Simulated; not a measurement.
The calculation's input:

```
crystal:
  lattice:
    - [0.0, 2.67749139, 2.67749139]
    - [2.67749139, 0.0, 2.67749139]
    - [2.67749139, 2.67749139, 0.0]
  atoms:
    - { symbol: Sc, position: [0.0, 0.0, 0.0] }
    - { symbol: As, position: [0.5, 0.5, 0.5] }
basis:
  ecutwfc: 500
kpoints:
  mp_grid: { grid: [14, 14, 14] }
hamiltonian:
  xc: r2scan
scf:
  occupations: { method: gaussian, width: 0.1 }
output:
  forces: true
  stress: true
  eigenvalues: true
  write_density: true
  write_potential: true
  elf: true
  volumetric_format: npy
```

Command:

```sh
dft run input.yaml --threads 1 --pin off --max-ram 1331MiB --backend cpu --events-out ev --progress --plain --runs-dir out
```

Below, planes, directions and counts refer to the conventional cell (a = 5.35 Å, b = 5.35 Å, c = 5.35 Å, α = 90.00°, β = 90.00°, γ = 90.00°).

Space group Fm-3m; changed on purpose from its base cell (functional r2SCAN, strained and moved within the space group); computed pressure about 7 GPa in this cell.

Theory: DFT r2SCAN, scalar-relativistic, plane waves, PAW.

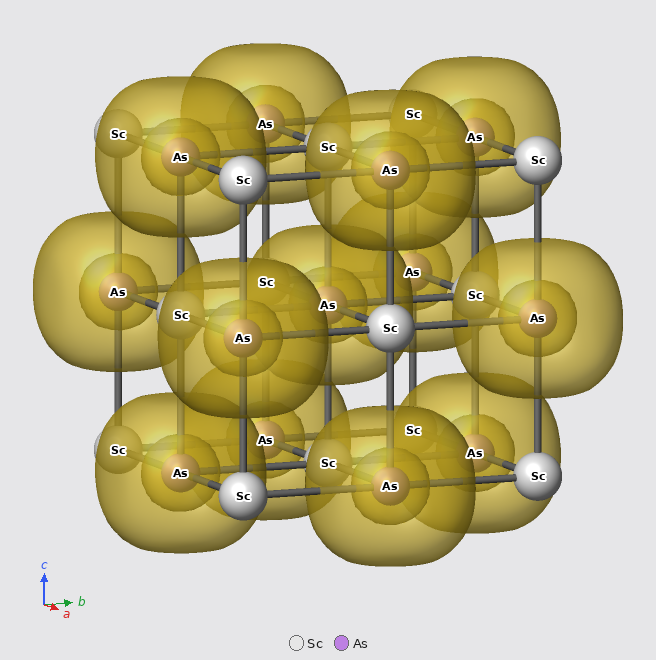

ScAs. Isosurface of the electron localisation function at 0.55 (yellow), seen slightly off an axis. Core shells and regions of very low density are left out. Sticks mark near contacts.

> Describe the localisation domains.

The surface consists of four regions wrapped around As (the valence shell of each), counted in one cell of 8 atoms. Any copies at cell faces, edges or corners count once.

Values along some short contacts:
Sc–As (2.68 Å): the ELF is about 0.45 at the midpoint.

The r2SCAN single point behind this (2 atoms in its input) took 17 s of wall time on one thread (processor not recorded). The program was a development build.
